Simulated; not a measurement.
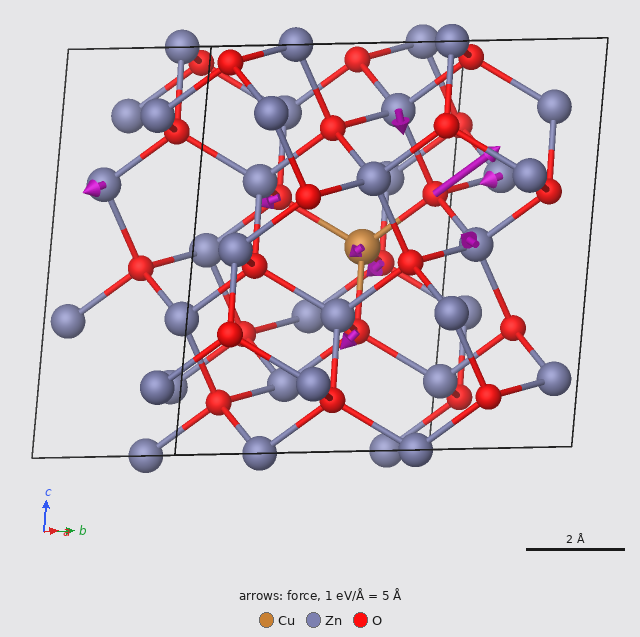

Starting geometry of a defect cell of composition Zn₂₃CuO₂₄ with the computed forces as purple arrows. The picture is a ball-and-stick view of the cell of the calculation, seen from a free direction.

Case: Cu on a Zn site (b), charge +0, atoms relaxed at the host's cell.

Method: DFT PBE, scalar-relativistic, plane waves, PAW. (plane-wave cutoff 420 eV; k-point mesh 2 × 2 × 2; occupations gaussian; smearing width 0.01 eV; mesh shifted by (0.5, 0.5, 0.5); collinear spin; atoms relaxed in a fixed cell; force threshold 0.025 eV/Å; at most 45 steps)

Is this structure relaxed? If not, where do the atoms go?

It isn't relaxed: the largest force vector, on an O atom, is 0.36 eV/Å. The final displacements follow the starting forces only in part (cosine between the two patterns 0.59). The energy falls by 13.3 meV per cell of the calculation in 3 geometry steps. The largest force component goes from 0.36 to 0.018 eV/Å. An O atom moves most: 0.052 Å along [1 1 1]. Largest moves by element: O 0.052 Å, Cu 0.022 Å, Zn 0.018 Å. The cell doesn't change. Some distances before and after: Cu–O 2.007 → 2.037 Å, O–Zn 1.999 → 1.985 Å, O–Zn 2.007 → 1.999 Å.

Limits of the set-up: the periodic images lie only 8.4 Å apart, so the values are limited by the cell's size.

Cost: a run of the PBE relaxation behind this (48 atoms in its input) took 4.1 min of wall time on 4 threads of Arm Neoverse V2, with a peak memory of 3.1 GiB. Command: `dft run input.yaml --threads 4 --pin off --max-ram 6144MiB --backend cpu --events-out ev --progress --plain --runs-dir out`. The machine was shared with other jobs. The program was a development build.
